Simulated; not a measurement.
Single-point calculation of BaTiO₃ (part 2 of 3)

The same run, continued: BaTiO₃ (slab, 15 atoms in the cell); DFT PBE, scalar-relativistic, plane waves, PAW, no spin polarisation; cutoff 420 eV, 7×7×1 k-mesh, Gaussian smearing of 0.05 eV. The structure derives from an entry of the Crystallography Open Database. It belongs to a series of runs on one base structure; here: field: 0.6.

Geometry of the input (Å; fractional positions):
```
4.0598  0.0000  0.0000
0.0215  4.0597  0.0000
0.0000  0.0000  25.3173
O  0.5065  0.5065  0.2962
Ba 0.9897  0.9897  0.3006
O  0.5038  0.0144  0.3781
O  0.0144  0.5038  0.3781
Ti 0.4728  0.4728  0.3831
O  0.5012  0.5012  0.4566
Ba 0.9845  0.9845  0.4610
O  0.4985  0.0091  0.5385
O  0.0091  0.4985  0.5385
Ti 0.4675  0.4675  0.5434
O  0.4959  0.4959  0.6169
Ba 0.9792  0.9792  0.6213
O  0.4932  0.0038  0.6988
O  0.0038  0.4932  0.6988
Ti 0.4623  0.4623  0.7038
```

## What the program printed, continued
```
SCF iter   1: F=—  HF=-30498.588830 eV  |F-HF|=—  |Δ(HF+E_count)|=         —  Δρ=1.32e-1  dr2=8.97e1  ethr=3.10e-3  p=0.949 e·Å  D=4.11e-1 V/Å  ΔV_dip=-10.42 eV  dr2_dipole=4.02e-1  V_vac-E_F(+/−)=12.20/8.41 eV  ⟨swp⟩=10.6  Hψ=6573  notcnv=0  defer=6
efield: sawtooth ramp at fractional position 0.9800 (placed from the atoms, in the widest stretch of the axis that holds none; the zero of the levels goes with the place), width 0.0400; the density the first Hamiltonian is built on has a dipole p = 0.949 e·Å; the dipole correction subtracts the counter field D = 4.11e-1 V/Å, which shifts the + side's vacuum level by -10.42 eV against the − side's; the planar-averaged density in the ramp window peaks in size at 2.7e-3 e/Å³
preconditioner: auto → Resta (q_TF=auto, 2.217 Å⁻¹)  ε∞=2.6  [insulator: Δε(μ)=4.688 eV  Ē_g=14.268 eV  σ=0.050 eV  W_gap=1.00  n_scr=80 (ndim 8)  ℏωp=17.8 eV  f_vac=0.441  D(μ)=0.00/eV (n_scr^D=0)  ε∞_Penn≈2.6  vacuum switching on, ρ_ref=1.5e-2 e/Å³]
SCF iter   2: F=—  HF=-30500.151354 eV  |F-HF|=—  |Δ(HF+E_count)|=    1.56e0  Δρ=2.57e-1  dr2=1.48e3  ethr=3.10e-3  p=1.099 e·Å  D=4.77e-1 V/Å  ΔV_dip=-12.06 eV  dr2_dipole=8.95e2  V_vac-E_F(+/−)=7.63/5.52 eV  ⟨swp⟩=4.0  Hψ=3427  notcnv=0  defer=122  recentre
preconditioner: auto → LDOS  [metal: Δε(μ)=0.034 eV  Ē_g=9.397 eV  σ=0.050 eV  W_gap=0.35  n_scr=80 (ndim 8)  ℏωp=17.2 eV  f_vac=0.457  D(μ)=6.91/eV (n_scr^D=40)  β→1.0]
SCF iter   3: F=—  HF=-30484.523230 eV  |F-HF|=—  |Δ(HF+E_count)|=    1.56e1  Δρ=7.78e-2  dr2=3.64e1  ethr=3.10e-3  p=0.484 e·Å  D=2.10e-1 V/Å  ΔV_dip=-5.31 eV  dr2_dipole=1.69e0  V_vac-E_F(+/−)=11.61/2.73 eV  ⟨swp⟩=5.4  Hψ=3232  notcnv=0  defer=134
SCF iter   4: F=—  HF=-30563.655393 eV  |F-HF|=—  |Δ(HF+E_count)|=    7.91e1  Δρ=2.97e-1  dr2=6.22e3  ethr=3.10e-3  p=-0.503 e·Å  D=-2.18e-1 V/Å  ΔV_dip=5.52 eV  dr2_dipole=5.85e3  V_vac-E_F(+/−)=14.69/-4.99 eV  ⟨swp⟩=17.8  Hψ=9499  notcnv=0  defer=171  recentre
SCF iter   5: F=—  HF=-30478.654556 eV  |F-HF|=—  |Δ(HF+E_count)|=    8.50e1  Δρ=3.60e-2  dr2=1.14e1  ethr=3.10e-3  p=0.442 e·Å  D=1.92e-1 V/Å  ΔV_dip=-4.86 eV  dr2_dipole=2.46e0  V_vac-E_F(+/−)=10.02/0.74 eV  ⟨swp⟩=6.5  Hψ=4128  notcnv=0  defer=125
SCF iter   6: F=—  HF=-30476.853421 eV  |F-HF|=—  |Δ(HF+E_count)|=    1.80e0  Δρ=1.96e-2  dr2=4.14e0  ethr=3.10e-3  p=0.676 e·Å  D=2.93e-1 V/Å  ΔV_dip=-7.42 eV  dr2_dipole=1.15e0  V_vac-E_F(+/−)=7.80/1.09 eV  ⟨swp⟩=5.4  Hψ=2163  notcnv=0  defer=116
SCF iter   7: F=—  HF=-30476.694038 eV  |F-HF|=—  |Δ(HF+E_count)|=   1.59e-1  Δρ=2.39e-2  dr2=5.04e0  ethr=3.10e-3  p=0.599 e·Å  D=2.60e-1 V/Å  ΔV_dip=-6.58 eV  dr2_dipole=7.18e-1  V_vac-E_F(+/−)=7.22/-0.33 eV  ⟨swp⟩=5.8  Hψ=2974  notcnv=0  defer=123
SCF iter   8: F=—  HF=-30476.440820 eV  |F-HF|=—  |Δ(HF+E_count)|=   2.53e-1  Δρ=4.01e-2  dr2=2.27e1  ethr=3.10e-3  p=0.600 e·Å  D=2.60e-1 V/Å  ΔV_dip=-6.59 eV  dr2_dipole=9.40e0  V_vac-E_F(+/−)=5.92/-1.62 eV  ⟨swp⟩=4.6  Hψ=2279  notcnv=0  defer=166  recentre
SCF iter   9: F=—  HF=-30476.230502 eV  |F-HF|=—  |Δ(HF+E_count)|=   2.10e-1  Δρ=9.54e-3  dr2=1.56e0  ethr=3.10e-3  p=0.539 e·Å  D=2.34e-1 V/Å  ΔV_dip=-5.91 eV  dr2_dipole=9.84e-1  V_vac-E_F(+/−)=7.13/-1.08 eV  ⟨swp⟩=5.0  Hψ=3287  notcnv=0  defer=108
SCF iter  10: F=—  HF=-30476.111081 eV  |F-HF|=—  |Δ(HF+E_count)|=   1.19e-1  Δρ=4.56e-3  dr2=9.82e-1  ethr=1.30e-3  p=0.579 e·Å  D=2.51e-1 V/Å  ΔV_dip=-6.36 eV  dr2_dipole=7.62e-1  V_vac-E_F(+/−)=6.68/-1.09 eV  ⟨swp⟩=3.6  Hψ=2106  notcnv=0  defer=138
SCF iter  11: F=—  HF=-30476.093642 eV  |F-HF|=—  |Δ(HF+E_count)|=   1.74e-2  Δρ=4.15e-3  dr2=8.73e-1  ethr=8.18e-4  p=0.570 e·Å  D=2.47e-1 V/Å  ΔV_dip=-6.25 eV  dr2_dipole=7.57e-1  V_vac-E_F(+/−)=6.61/-1.26 eV  ⟨swp⟩=2.1  Hψ=1132  notcnv=0  defer=140
SCF iter  12: F=—  HF=-30476.152782 eV  |F-HF|=—  |Δ(HF+E_count)|=   5.91e-2  Δρ=8.14e-3  dr2=1.26e0  ethr=7.28e-4  p=0.584 e·Å  D=2.53e-1 V/Å  ΔV_dip=-6.42 eV  dr2_dipole=8.17e-1  V_vac-E_F(+/−)=6.81/-0.90 eV  ⟨swp⟩=2.9  Hψ=1420  notcnv=0  defer=147
SCF iter  13: F=—  HF=-30476.043318 eV  |F-HF|=—  |Δ(HF+E_count)|=   1.09e-1  Δρ=5.38e-3  dr2=8.13e-1  ethr=7.28e-4  p=0.662 e·Å  D=2.87e-1 V/Å  ΔV_dip=-7.27 eV  dr2_dipole=5.53e-1  V_vac-E_F(+/−)=6.44/-0.42 eV  ⟨swp⟩=4.3  Hψ=1746  notcnv=0  defer=120
SCF iter  14: F=—  HF=-30476.008740 eV  |F-HF|=—  |Δ(HF+E_count)|=   3.46e-2  Δρ=5.63e-3  dr2=7.12e-1  ethr=6.77e-4  p=0.708 e·Å  D=3.07e-1 V/Å  ΔV_dip=-7.77 eV  dr2_dipole=4.43e-1  V_vac-E_F(+/−)=6.26/-0.11 eV  ⟨swp⟩=3.1  Hψ=1338  notcnv=0  defer=115
SCF iter  15: F=—  HF=-30475.970782 eV  |F-HF|=—  |Δ(HF+E_count)|=   3.80e-2  Δρ=4.58e-3  dr2=5.58e-1  ethr=5.93e-4  p=0.743 e·Å  D=3.22e-1 V/Å  ΔV_dip=-8.16 eV  dr2_dipole=3.45e-1  V_vac-E_F(+/−)=6.14/0.16 eV  ⟨swp⟩=3.0  Hψ=1516  notcnv=0  defer=118
SCF iter  16: F=—  HF=-30475.929130 eV  |F-HF|=—  |Δ(HF+E_count)|=   4.17e-2  Δρ=2.86e-3  dr2=2.31e-1  ethr=4.65e-4  p=0.788 e·Å  D=3.42e-1 V/Å  ΔV_dip=-8.65 eV  dr2_dipole=1.30e-1  V_vac-E_F(+/−)=5.92/0.44 eV  ⟨swp⟩=2.5  Hψ=1182  notcnv=0  defer=118
SCF iter  17: F=—  HF=-30476.028264 eV  |F-HF|=—  |Δ(HF+E_count)|=   9.91e-2  Δρ=2.25e-2  dr2=1.40e1  ethr=1.93e-4  p=0.816 e·Å  D=3.54e-1 V/Å  ΔV_dip=-8.96 eV  dr2_dipole=9.03e0  V_vac-E_F(+/−)=5.64/0.46 eV  ⟨swp⟩=2.8  Hψ=1632  notcnv=0  defer=126  recentre
SCF iter  18: F=—  HF=-30475.936806 eV  |F-HF|=—  |Δ(HF+E_count)|=   9.15e-2  Δρ=3.60e-3  dr2=3.81e-1  ethr=1.93e-4  p=0.764 e·Å  D=3.32e-1 V/Å  ΔV_dip=-8.39 eV  dr2_dipole=2.43e-1  V_vac-E_F(+/−)=5.98/0.24 eV  ⟨swp⟩=2.7  Hψ=1272  notcnv=0  defer=126
SCF iter  19: F=—  HF=-30475.924042 eV  |F-HF|=—  |Δ(HF+E_count)|=   1.28e-2  Δρ=1.62e-3  dr2=5.18e-2  ethr=1.93e-4  p=0.783 e·Å  D=3.39e-1 V/Å  ΔV_dip=-8.59 eV  dr2_dipole=3.32e-2  V_vac-E_F(+/−)=5.86/0.31 eV  ⟨swp⟩=1.5  Hψ=1390  notcnv=0  defer=117
SCF iter  20: F=—  HF=-30475.923291 eV  |F-HF|=—  |Δ(HF+E_count)|=   7.51e-4  Δρ=4.29e-4  dr2=4.97e-3  ethr=4.31e-5  p=0.777 e·Å  D=3.37e-1 V/Å  ΔV_dip=-8.53 eV  dr2_dipole=2.95e-3  V_vac-E_F(+/−)=5.90/0.29 eV  ⟨swp⟩=2.0  Hψ=1441  notcnv=0  defer=117
SCF iter  21: F=—  HF=-30475.923692 eV  |F-HF|=—  |Δ(HF+E_count)|=   4.00e-4  Δρ=1.04e-3  dr2=3.21e-2  ethr=4.14e-6  p=0.775 e·Å  D=3.36e-1 V/Å  ΔV_dip=-8.50 eV  dr2_dipole=2.08e-2  V_vac-E_F(+/−)=5.92/0.29 eV  ⟨swp⟩=2.0  Hψ=1358  notcnv=0  defer=117
SCF iter  22: F=—  HF=-30475.923730 eV  |F-HF|=—  |Δ(HF+E_count)|=   3.83e-5  Δρ=1.12e-3  dr2=3.53e-2  ethr=4.14e-6  p=0.774 e·Å  D=3.36e-1 V/Å  ΔV_dip=-8.50 eV  dr2_dipole=2.29e-2  V_vac-E_F(+/−)=5.92/0.28 eV  ⟨swp⟩=1.2  Hψ=1084  notcnv=0  defer=117
SCF iter  23: F=—  HF=-30475.923366 eV  |F-HF|=—  |Δ(HF+E_count)|=   3.64e-4  Δρ=6.59e-4  dr2=1.21e-2  ethr=4.14e-6  p=0.775 e·Å  D=3.36e-1 V/Å  ΔV_dip=-8.51 eV  dr2_dipole=7.75e-3  V_vac-E_F(+/−)=5.91/0.29 eV  ⟨swp⟩=1.1  Hψ=1081  notcnv=0  defer=117
SCF iter  24: F=—  HF=-30475.923206 eV  |F-HF|=—  |Δ(HF+E_count)|=   1.60e-4  Δρ=2.22e-4  dr2=1.40e-3  ethr=4.14e-6  p=0.776 e·Å  D=3.37e-1 V/Å  ΔV_dip=-8.52 eV  dr2_dipole=8.82e-4  V_vac-E_F(+/−)=5.91/0.30 eV  ⟨swp⟩=1.1  Hψ=1081  notcnv=0  defer=117
SCF iter  25: F=—  HF=-30475.923184 eV  |F-HF|=—  |Δ(HF+E_count)|=   2.23e-5  Δρ=2.28e-5  dr2=6.26e-6  ethr=1.17e-6  p=0.777 e·Å  D=3.37e-1 V/Å  ΔV_dip=-8.53 eV  dr2_dipole=3.16e-6  V_vac-E_F(+/−)=5.91/0.30 eV  ⟨swp⟩=1.7  Hψ=1096  notcnv=0  defer=117
SCF iter  26: F=—  HF=-30475.923322 eV  |F-HF|=—  |Δ(HF+E_count)|=   1.39e-4  Δρ=1.92e-5  dr2=4.61e-6  ethr=5.21e-9  p=0.777 e·Å  D=3.37e-1 V/Å  ΔV_dip=-8.53 eV  dr2_dipole=2.37e-6  V_vac-E_F(+/−)=5.91/0.30 eV  ⟨swp⟩=2.4  Hψ=2186  notcnv=0  defer=117
SCF iter  27: F=—  HF=-30475.923322 eV  |F-HF|=—  |Δ(HF+E_count)|=   7.56e-8  Δρ=7.75e-6  dr2=2.42e-7  ethr=3.84e-9  p=0.777 e·Å  D=3.37e-1 V/Å  ΔV_dip=-8.53 eV  dr2_dipole=6.47e-8  V_vac-E_F(+/−)=5.91/0.30 eV  ⟨swp⟩=1.9  Hψ=1212  notcnv=0  defer=117
SCF iter  28: F=—  HF=-30475.923323 eV  |F-HF|=—  |Δ(HF+E_count)|=   1.18e-7  Δρ=3.85e-6  dr2=2.32e-7  ethr=2.01e-10  p=0.777 e·Å  D=3.37e-1 V/Å  ΔV_dip=-8.53 eV  dr2_dipole=1.27e-7  V_vac-E_F(+/−)=5.91/0.30 eV  ⟨swp⟩=2.1  Hψ=1731  notcnv=0  defer=117
SCF iter  29: F=-30475.923323 eV  HF=-30475.923323 eV  |F-HF|=3.35e-9  |Δ(HF+E_count)|=   2.12e-9  Δρ=1.00e-6  dr2=5.50e-9  ethr=8.33e-11  p=0.777 e·Å  D=3.37e-1 V/Å  ΔV_dip=-8.53 eV  dr2_dipole=1.22e-9  V_vac-E_F(+/−)=5.91/0.30 eV  ⟨swp⟩=21.9  Hψ=7842  notcnv=0
SCF 1 converged in 29 iterations: F = -30475.923323 eV  dr2 = 5.50e-9
  greatest PAW one-centre occupation: 0.999 electrons in one spin orbital (limit 2), on the Ti atom at site 4 (counted from 0), in its partial waves of l = 0
```

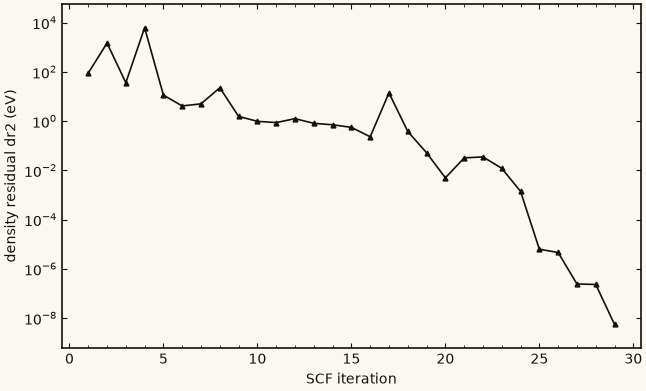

*Convergence of the self-consistent field: density residual dr2 against the SCF iteration.*

The residual falls unevenly and jumps up by a factor of two or more 5 times on the way down.

```
SCF converged after 29 iterations
Free energy (F): -30475.923323 eV
Harris-Foulkes:  -30475.923323 eV  (|F-HF|=3.35e-9)
Internal energy: -30475.918110 eV  (E = F + TS)
E sigma→0 (E₀):  -30475.920716 eV
Entropy (-TS):   -0.005212 eV (-0.347 meV/atom)
Fermi energy:    3.474601 eV
Dipole field:    D = 0.336777 V/Å  (p = 0.776594 e·Å, saw-weighted, corrected)
Work function:   not extracted (applied field tilts the vacuum); planar V_es + V_field profile in the machine report
Levels:          The Fermi level and band energies are counted from a zero that moves with the ramp; work functions are not
--- Per-component energies (eV) ---
  E_band       = -1367.774229
  E_kinetic    = 2892.621255
  E_local      = -97811.989340  (includes V_loc(G=0)·N_el)
  E_nonlocal   = 612.554851
  E_hartree    = 47744.139455
  E_xc         = -1467.645311
  E_vxc        = -1628.997263  (∫ρ·V_xc dr)
  E_paw        = -20232.993021  (= ΣΔE_a)
  E_vpaw       = -926.695099  (= ΣTr[D̂ρ^β])
  E_aug_tail   = 0.022052  (compensation charges beyond the density's cutoff)
  E_efield     = -0.335187  (sawtooth field / dipole correction)
  E_vefield    = 6.425108  (∫n·V_field dr)
  E_ewald      = 37787.707136
  E_smearing   = -0.005212  (= −TS)
  E_closure    = -0.000000  (closes the sum)
  Σ components = -30475.923323   (vs F -30475.923323, Δ=0.00e0)
--- Forces (eV/Å), atoms counted from 1 ---
  atom   1  O      0.02019034     0.02008359     0.72539065
  atom   2  Ba    -0.05623836    -0.05594103     0.25116293
  atom   3  O      0.03088371    -0.10105418     0.38350867
  atom   4  O     -0.10088905     0.03141896     0.38350867
  atom   5  Ti     0.03502513     0.03483996    -2.47857464
  atom   6  O      0.05098225     0.05071271     1.53974498
  atom   7  Ba    -0.01041758    -0.01036250    -0.59588292
  atom   8  O     -0.00850794     0.08781092     0.45711018
  atom   9  O      0.08776459    -0.00897330     0.45711018
  atom  10  Ti    -0.12091507    -0.12027579    -1.73438212
  atom  11  O     -0.03514255    -0.03495675     1.96604940
  atom  12  Ba     0.01532721     0.01524618     0.01335686
  atom  13  O     -0.00485136     0.84941619     0.85933755
  atom  14  O      0.84937854    -0.00935401     0.85933755
  atom  15  Ti    -0.75257565    -0.74859679    -3.08671314
  max |Σ_I F_I| component: 6.48e-5 eV/Å
--- Stress (GPa, compression-positive) ---
       -2.764080       0.063208       0.192925
        0.063208      -2.764750       0.191905
        0.192925       0.191905      -1.370545
  P = ⅓ Tr σ = -2.2998 GPa (-22.998 kbar)
--- Band table (eV; the first three rows and the last of 16) ---
```

Cost: the PBE single point behind this (15 atoms in its input) took 1.7 min (wall time) on 2 threads of Arm Neoverse V1, with a peak memory of 0.88 GiB. Launch command: `dft run input.yaml --threads 2 --pin off --max-ram 5120MiB --backend cpu --events-out ev --progress --plain --runs-dir out`. The host was shared with other jobs. The program was a development build.
